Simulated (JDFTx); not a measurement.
**Si: 7 runs along one coordinate**

System: Si (Fd-3m, 2 atoms in the cell).
Method: Kohn-Sham DFT of a periodic cell, PBE, PseudoDojo-SR-PBE-0.5-standard, no spin polarisation (JDFTx 1.7.0 (patched build)).

The 7 runs differ only in the geometry, by an even scaling of the cell at fixed fractional positions. The structure derives from a Materials Project entry.

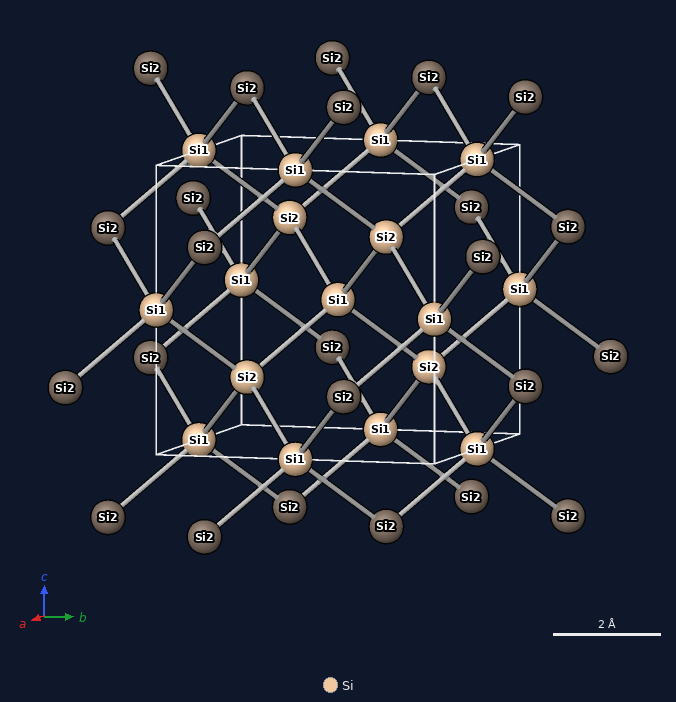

Figure 1. The structure of run 4 (ball-and-stick view of the cell 4 times as large as that of the calculation, set on its symmetry axes, seen slightly off an axis; neighbours outside the cell are drawn fainter; atoms are numbered from 1 in the order of the input).

### Input of run 4
```
lattice \
    0.0000000000     5.1435532945     5.1435532945 \
    5.1435532945     0.0000000000     5.1435532945 \
    5.1435532945     5.1435532945     0.0000000000
coords-type Lattice
ion Si     0.5000000000     0.5000000000     0.5000000000 1
ion Si     0.7500000000     0.7500000000     0.7500000000 1

ion-species pseudo/Si.upf
elec-cutoff 18
elec-ex-corr gga-PBE
kpoint-folding 8 8 8
elec-smearing Fermi 0.0018374661
elec-n-bands 9
electronic-SCF nIterations 100 energyDiffThreshold 1e-08
electronic-minimize nIterations 30 energyDiffThreshold 1e-7
forces-output-coords Cartesian

dump-name run.$VAR
dump End Ecomponents EigStats BandEigs Kpoints Forces Stress
```

Command:
```bash
jdftx -c 1 -i Si.in -o Si.out
```

Lattice vectors (Å) and fractional positions of run 4:
```
   0.000000    2.721851    2.721851
   2.721851    0.000000    2.721851
   2.721851    2.721851    0.000000
Si  0.500000  0.500000  0.500000
Si  0.750000  0.750000  0.750000
```

Run 6 differs from it as follows:
```diff
-    0.0000000000     5.1435532945     5.1435532945 \
-    5.1435532945     0.0000000000     5.1435532945 \
-    5.1435532945     5.1435532945     0.0000000000
+    0.0000000000     5.2112393893     5.2112393893 \
+    5.2112393893     0.0000000000     5.2112393893 \
+    5.2112393893     5.2112393893     0.0000000000
```

### Results, with one run withheld

```tsv
run	volume per atom (Å³)	free energy per atom, from the lowest run given (meV)	pressure (GPa)	gap on the mesh (eV)
1	18.955	34.17	7.85	0.52
2	19.358	17.47	5.42	0.56
3	19.761	6.57	3.23	0.59
4	20.165	0.92	1.25	0.62
5	20.568	0.00	−0.53	0.66
6	20.971	?	?	?
7	21.375	10.51	−3.58	0.71
```

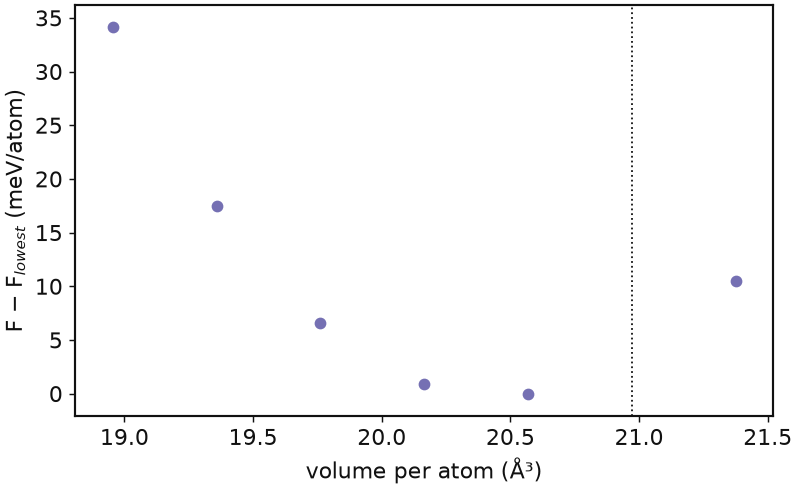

Figure 2. Free energy per atom of the runs given; the dotted line marks run 6.

What should run 6 give?

A cubic polynomial in V^(−2/3) (the Birch–Murnaghan form), fitted to the 6 runs given, misses them by at most 0.01 meV per atom. With x = V^(−2/3) − 0.13570 Å⁻², it reads F = 2.5696 + 2804.7 x + 7.1362e+05 x² + 7.4351e+05 x³ (meV per atom). At run 6 it gives 3.33 meV per atom, and the run itself gives 3.34. The slope of the fit gives a pressure −dF/dV of −2.11 GPa there, and the run prints −2.13 GPa. The fit has its minimum at 20.449 Å³ per atom, where V d²F/dV² gives 88.3 GPa: the bulk modulus at this level, since symmetry fixes the shape and the positions. The gap on the mesh goes, without turning, from 0.52 eV in run 1 to 0.71 eV in run 7; run 6 has 0.69 eV. These are gaps of this functional on this mesh, which can miss the band edges; they aren't the measured gap.

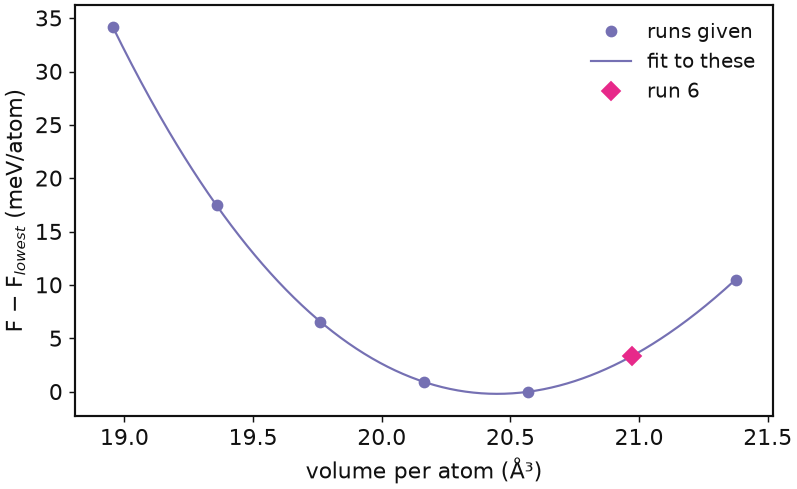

Figure 3. The fit and the withheld run.

### Some lines of the output (run 6)
```
[...]
unit cell volume = 283.043
     Etot =       -7.9175453966952798
        F =       -7.9175459543474727
	HOMO-LUMO gap: +0.025208
	Optical gap  : +0.092798 at state 4 ( [ +0.000000 +0.000000 +0.500000 ] spin 0 )
```

Notes: Points of doubt noted for this run: empty levels loose.

Timing: 7 timed runs behind this (PBE equation of state; inputs of 2 atoms) needed 7.6 to 8.3 s of wall time each (median 7.8 s), on one thread of Arm Neoverse V2. The hosts were shared, so the times are rough.
